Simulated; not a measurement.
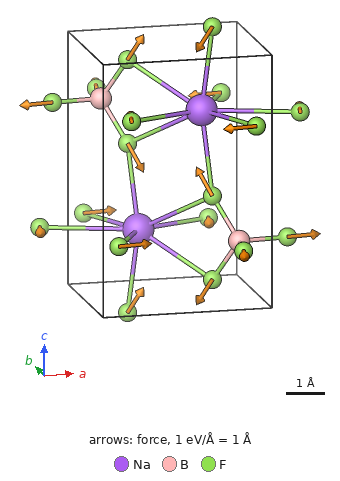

Starting geometry of solid NaBF4 (set up in Cmcm) with the computed forces as orange arrows. The picture is a ball-and-stick view of the cell of the calculation, seen slightly off an axis.

Method: DFT, PBE, plane-wave PAW, default files, scalar-relativistic.

The input:
```yaml
crystal:
  lattice:
    - [3.4184, -3.13095, 0.0]
    - [3.4184, 3.13095, 0.0]
    - [0.0, 0.0, 6.7916]
  atoms:
    - { symbol: Na, position: [0.3448, 0.6552, 0.25] }
    - { symbol: Na, position: [0.6552, 0.3448, 0.75] }
    - { symbol: B, position: [0.8392, 0.1608, 0.25] }
    - { symbol: B, position: [0.1608, 0.8392, 0.75] }
    - { symbol: F, position: [0.708, 0.292, 0.0846] }
    - { symbol: F, position: [0.292, 0.708, 0.5846] }
    - { symbol: F, position: [0.292, 0.708, 0.9154] }
    - { symbol: F, position: [0.708, 0.292, 0.4154] }
    - { symbol: F, position: [0.1332, 0.1956, 0.25] }
    - { symbol: F, position: [0.8668, 0.8044, 0.75] }
    - { symbol: F, position: [0.1956, 0.1332, 0.75] }
    - { symbol: F, position: [0.8044, 0.8668, 0.25] }
kpoints:
  mp_grid: { grid: [5, 5, 3] }
scf:
  occupations: { method: fermi_dirac, width: 0.02 }
hamiltonian:
  xc: pbe
  pseudopotentials: { kind: paw }
output:
  forces: true
  stress: true
  populations: true
  efg:
    quadrupole_moments_barn: { Na: 0.104, B: 0.04059 }
    contact_densities: true
relax:
  f_tol: 0.02
  max_steps: 60
```

Command:
```bash
dft run input.yaml --threads 1 --pin off --max-ram 2560MiB --backend cpu --events-out ev --progress --plain --runs-dir out
```

**Is this structure relaxed? If not, where do the atoms go?**

It isn't relaxed: the largest force vector, on F atoms, is 0.99 eV/Å. The final displacements follow the starting forces only in part (cosine between the two patterns 0.56). After 2 accepted moves (3 points after the start) the energy has fallen by 85.4 meV per cell of the calculation. The largest force component goes from 0.84 to 0.019 eV/Å. 1 step only repeated the SCF at the same geometry. The largest moves, 0.045 Å, are those of F9, F10, F11 and F12. F9 goes along [3 −1 0]. Largest moves by element: F 0.045 Å, B 0.031 Å, Na 0.018 Å. The cell doesn't change. Among the contacts that change: B3–F12 1.386 → 1.409 Å, Na1–F12 2.422 → 2.409 Å, Na1–F6 2.296 → 2.285 Å, Na1–F12 (another image) 2.609 → 2.599 Å. The space group stays Cmcm (No. 63). Cost: 27 s on 1 thread of Arm Neoverse V1, on a shared host, peak memory 0.44 GiB.
